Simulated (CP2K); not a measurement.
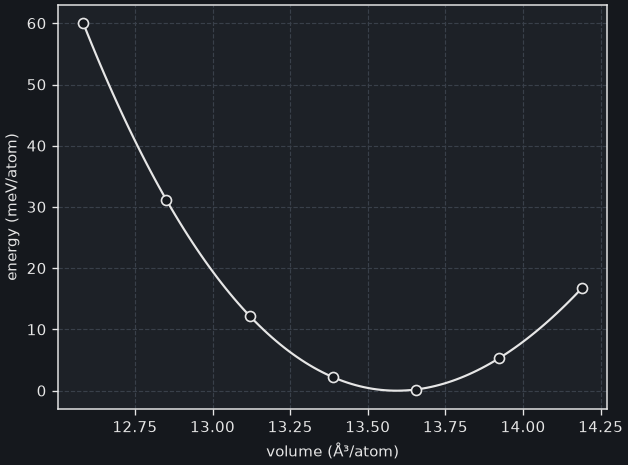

The plot gives the computed energy against volume.

Calculation (CP2K 2026.2): DFT in Gaussian orbitals with a plane-wave density, no spin polarisation; energies at scaled volumes of the given cell, shape and fractions fixed, counted from the fit's minimum, third-order Birch-Murnaghan fit. Level: r2SCAN.

For which of these solids was it computed?
A. InP, F-43m (No. 216)
B. HfN, Fm-3m (No. 225)
C. AlRu, Pm-3m (No. 221)

C, AlRu: energy from 0.18 meV/atom to 60.03 meV/atom, V0 13.59 Å³/atom, B0 222 GPa. The others give: HfN, energy from 0.06 meV/atom to 54.98 meV/atom, V0 11.28 Å³/atom, B0 285 GPa; InP, energy from 0.13 meV/atom to 44.75 meV/atom, V0 25.77 Å³/atom, B0 70.4 GPa.

Time and hardware: 3 timed runs behind this (r2SCAN equation of state) needed 11 to 18 min of wall time each, on one thread of Arm Neoverse V2 or Intel Xeon Platinum 8488C (Sapphire Rapids). Shared hosts.
